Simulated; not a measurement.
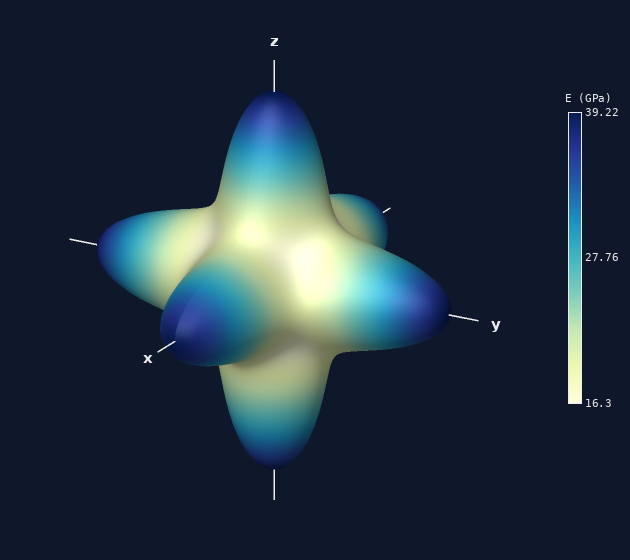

The figure shows the Young's modulus as a surface whose radius and colour give its value in each direction for RbCl, space group Pm-3m (No. 221).

The given structure:
```xyz
2
Lattice="3.9360 0.0000 0.0000 0.0000 3.9360 0.0000 0.0000 0.0000 3.9360" Properties=species:S:1:pos:R:3 pbc="T T T"
Rb    0.0000    0.0000    0.0000
Cl    1.9680    1.9680    1.9680
```

How it was computed, with an electronic-structure code: plane-wave DFT, spinors without magnetism; elastic constants in Voigt order on the axes of the given cell. Level: PBEsol, spin-orbit coupling, no spin polarisation.

- k mesh: 4×4×4
- occupations: fixed
- potentials: built-in PAW
- wave cutoff: 420 eV
- density cutoff: 1680 eV

> Between which limits does E lie over all directions?

Over all directions E runs from 16.3 to 39.2 GPa, a ratio of 2.4.

> What is E along the Cartesian axes and along their diagonal?

E is 39.2 GPa along x, y and z alike, and 16.3 GPa along the body diagonal x + y + z.

The PBEsol elastic-constant run with spin-orbit coupling behind this (2 atoms in its input) took 8.8 s of wall time on 2 threads of Arm Neoverse V2. The host was shared, so the time is rough. The program was a development build.
